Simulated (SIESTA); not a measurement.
**Energy of HfO2 along an even scaling of the cell**

System: HfO2 (6 atoms in the cell).
Method: Kohn-Sham DFT of a periodic cell, PBEsol, PseudoDojo 0.4 standard, converted to PSML, no spin polarisation (SIESTA 5.4.2).

The 7 runs differ only in the geometry, by an even scaling of the cell at fixed fractional positions. The structure derives from a Materials Project entry.

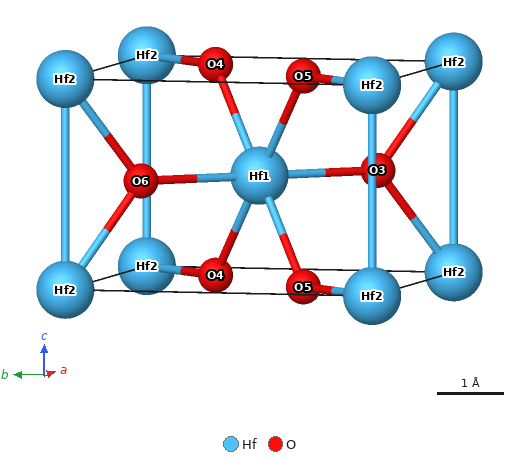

Figure 1. The structure of run 4 (ball-and-stick view of the cell of the calculation, seen at an oblique angle; atoms are numbered from 1 in the order of the input). An atom can appear more than once, as a periodic image.

### Input of run 4
```
SystemName                      HfO2
SystemLabel                     HfO2
NumberOfSpecies                 2
NumberOfAtoms                   6
%block ChemicalSpeciesLabel
  1  72 Hf
  2   8 O
%endblock ChemicalSpeciesLabel

LatticeConstant                 1.0 Ang
%block LatticeVectors
     4.8135329900     0.0000000000     0.0000000000
     0.0000000000     4.8135329900     0.0000000000
     0.0000000000     0.0000000000     3.2054154100
%endblock LatticeVectors
AtomicCoordinatesFormat         Fractional
%block AtomicCoordinatesAndAtomicSpecies
     0.5000000000     0.5000000000     0.5000000000  1  Hf
     0.0000000000     0.0000000000     0.0000000000  1  Hf
     0.8050448800     0.1949551200     0.5000000000  2  O
     0.6949551200     0.6949551200     0.0000000000  2  O
     0.3050448800     0.3050448800     0.0000000000  2  O
     0.1949551200     0.8050448800     0.5000000000  2  O
%endblock AtomicCoordinatesAndAtomicSpecies

%block kgrid.MonkhorstPack
    4   0   0  0.0
    0   4   0  0.0
    0   0   6  0.0
%endblock kgrid.MonkhorstPack
XC.Functional                   GGA
XC.Authors                      PBEsol
PAO.BasisSize                   DZP
PAO.EnergyShift                 0.003 Ry
Mesh.Cutoff                     800 Ry
OccupationFunction              FD
ElectronicTemperature           0.05 eV
MaxSCFIterations                120
SCF.MustConverge                false
SCF.Mixer.Method                Pulay
SCF.Mixer.Weight                0.25
SCF.Mixer.History               8
SCF.DM.Tolerance                5.0e-05
SCF.H.Tolerance                 1.0e-03 eV
WriteForces                     true
Charge.Mulliken                 end
%block PAO.Basis
  Hf 5
  n=5 0 2
    3.241 0.000
  n=6 0 2
    8.114 0.000
  n=5 1 2
    3.929 0.000
  n=6 1 1
    8.114
  n=5 2 2
    7.842 0.000
%endblock PAO.Basis
```

Command:
```bash
siesta HfO2.fdf > HfO2.out 2>&1
```

Lattice vectors (Å) and fractional positions of run 4:
```
   4.813533    0.000000    0.000000
   0.000000    4.813533    0.000000
   0.000000    0.000000    3.205415
Hf  0.500000  0.500000  0.500000
Hf  0.000000  0.000000  0.000000
O   0.805045  0.194955  0.500000
O   0.694955  0.694955  0.000000
O   0.305045  0.305045  0.000000
O   0.194955  0.805045  0.500000
```

Run 6 differs from it as follows:
```diff
-     4.8135329900     0.0000000000     0.0000000000
-     0.0000000000     4.8135329900     0.0000000000
-     0.0000000000     0.0000000000     3.2054154100
+     4.8768762144     0.0000000000     0.0000000000
+     0.0000000000     4.8768762144     0.0000000000
+     0.0000000000     0.0000000000     3.2475967658
```

### Results, with one run withheld

| run | volume per atom (Å³) | free energy per atom, from the lowest run given (meV) | pressure (GPa) | gap on the mesh (eV) |
| --- | --- | --- | --- | --- |
| 1 | 11.636 | 61.26 | 21.52 | 3.92 |
| 2 | 11.883 | 32.97 | 15.22 | 3.85 |
| 3 | 12.131 | 13.90 | 9.56 | 3.77 |
| 4 | 12.378 | 3.20 | 4.42 | 3.70 |
| 5 | 12.626 | 0.00 | −0.17 | 3.63 |
| 6 | 12.873 | ? | ? | ? |
| 7 | 13.121 | 13.28 | −8.10 | 3.49 |

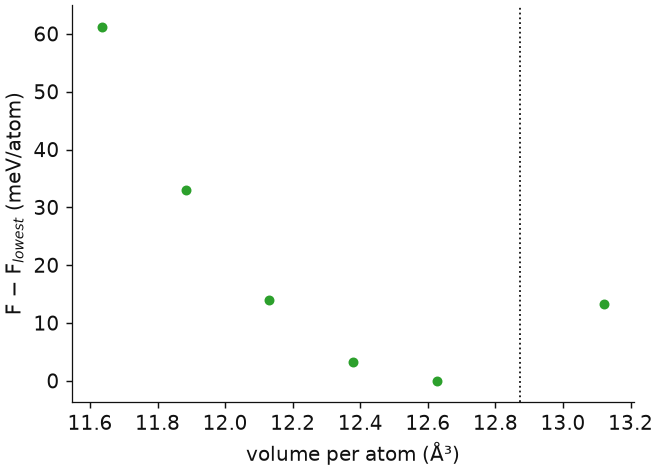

Figure 2. Free energy per atom of the runs given; the dotted line marks run 6.

Estimate the energy of run 6 from the others.

A cubic polynomial in V^(−2/3) (the Birch–Murnaghan form), fitted to the 6 runs given, misses them by at most 0.01 meV per atom. With x = V^(−2/3) − 0.18788 Å⁻², it reads F = 6.5229 + 3913.4 x + 5.8822e+05 x² + 4.8743e+05 x³ (meV per atom). At run 6 it gives 3.58 meV per atom, and the run itself gives 3.56. The slope of the fit gives a pressure −dF/dV of −4.36 GPa there, and the run prints −4.37 GPa. The fit has its minimum at 12.614 Å³ per atom, where V d²F/dV² gives 224 GPa. Cell shape and fractional positions are held, so this is the stiffness under even scaling; the relaxed bulk modulus wasn't computed. The gap on the mesh goes, without turning, from 3.92 eV in run 1 to 3.49 eV in run 7; run 6 has 3.56 eV. These are gaps of this functional on this mesh, which can miss the band edges; they aren't the measured gap.

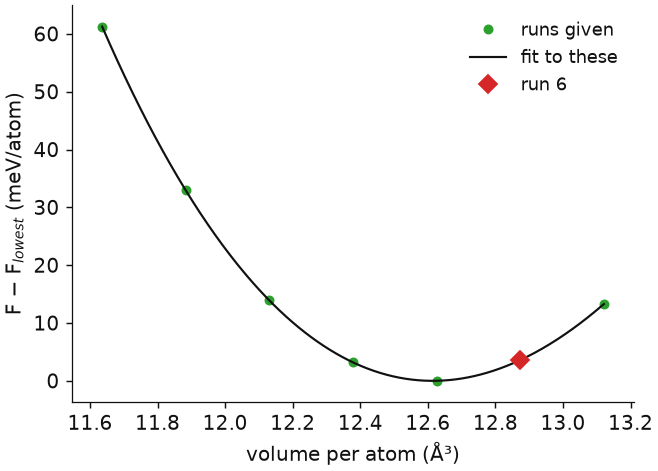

Figure 3. The fit and the withheld run.

### Some lines of the output (run 6)
```
[...]
outcell: Cell volume (Ang**3)        :     77.2406
stepf: Fermi-Dirac step function
siesta: Etot    =     -4858.382563
siesta: FreeEng =     -4858.382563
        iscf     Eharris(eV)        E_KS(eV)     FreeEng(eV)     dDmax    Ef(eV) dHmax(eV)
siesta: E_KS(eV) =            -4872.9879
siesta: E_KS - E_eggbox =     -4872.9879
siesta: Etot    =     -4872.987886
siesta: FreeEng =     -4872.987886
siesta:         Fermi =      -5.894433
siesta: Cell volume =         77.240587 Ang**3
    Orbital volume contribution        =           4.194215 eV
```

Notes: Points of doubt noted for this run: mulliken charges of long orbitals. Spin–orbit coupling is left out, which matters for Hf. With a small basis of atomic orbitals these values can differ much from converged plane-wave results.

Cost: 7 timed runs behind this (PBEsol single point; inputs of 6 atoms) needed 85 s to 1.7 min of wall time each (median 94 s), on one thread of Intel Xeon 6975P-C (Granite Rapids). Launch command of the longest: `siesta < HfO2.fdf > HfO2.out 2>&1`. The hosts were shared, so the times are rough.
